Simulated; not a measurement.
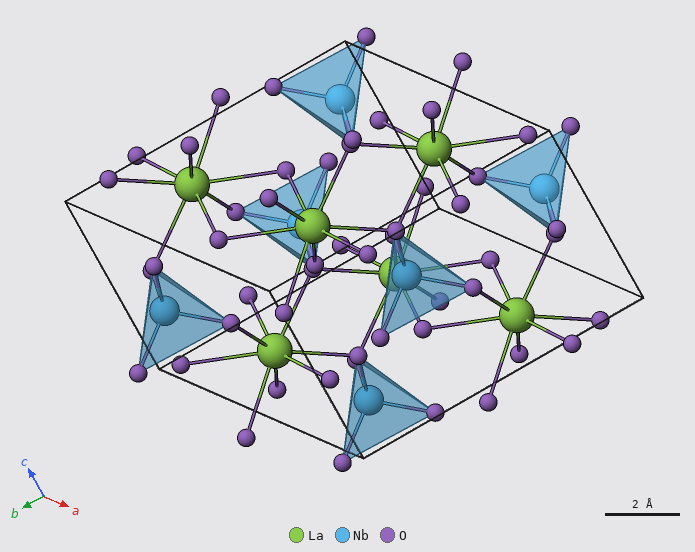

Shown here is a polyhedral view of the crystal, taken from a general direction. The edges of the conventional unit cell are marked. Some neighbours outside the box are added. Cell: a = 7.430 Å, b = 11.651 Å, c = 5.262 Å, α = 90.00°, β = 130.67°, γ = 90.00°.

Describe the arrangement of the atoms.

It has the composition LaNbO4. It belongs to space group C2/c (No. 15) and has a base-centred monoclinic lattice. Counting shared atoms by their share gives 4 La, 4 Nb, 16 O, or 24 atoms.

The initial geometry was a structure as deposited in the Crystallography Open Database. Earlier steps of the study, as a rule a relaxation of our own, may have changed the cell and positions, so they can lie some per cent off the listed ones. It was run through an electronic-structure code as a DFT input.

The run behind this (12 atoms in its input) took 25 s on 8 threads of Arm Neoverse V1, with a peak memory of 1.4 GiB. The host was shared with other jobs. The program was a development build.
